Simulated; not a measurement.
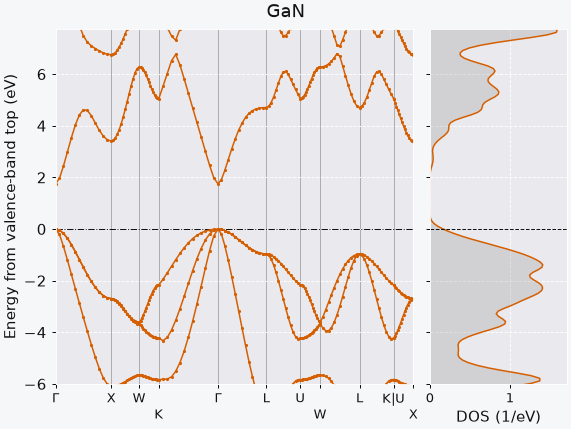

Band structure and density of states. Energies are counted from the top of the valence band. The DOS curve is built from the levels of the k mesh with Gaussians 0.55 eV wide, which also blur the band edges; ripples of that width can come from the mesh.

System: zincblende GaN, space group F-43m (No. 216), 2 atoms in the primitive cell.

```xyz
2
Lattice="0.0000 2.2535 2.2535 2.2535 0.0000 2.2535 2.2535 2.2535 0.0000" Properties=species:S:1:pos:R:3 pbc="T T T"
Ga    0.0000    0.0000    0.0000
N     1.1268    1.1268    1.1268
```

Level of theory: RPBE, built-in PAW, no spin polarisation, no spin-orbit coupling, 10×10×10 k mesh, 420 eV cutoff.

**Read off the fundamental gap and say whether it is direct.**

The material is gapped. The gap along this path is 1.75 eV and direct: both edges lie at Γ.

**What are the direct gaps at W, K and L?**

The direct gaps are 9.89 eV at W, 7.22 eV at K and 5.67 eV at L.

The PAW data sets were made with another functional. LDA, GGA and most meta-GGA functionals understate gaps. The cell is at 9 GPa in this functional. The usual form of GaN is wurtzite.

Time and hardware: the RPBE band structure behind this (2 atoms in its input) took 1.7 s of wall time on 2 threads of Intel Xeon Platinum 8375C (Ice Lake), with a peak memory of 0.37 GiB. Command: `dft run input.yaml --threads 2 --pin off --max-ram 5120MiB --backend cpu --events-out ev --progress --plain --runs-dir out`. The host was shared, and the program was a development build.
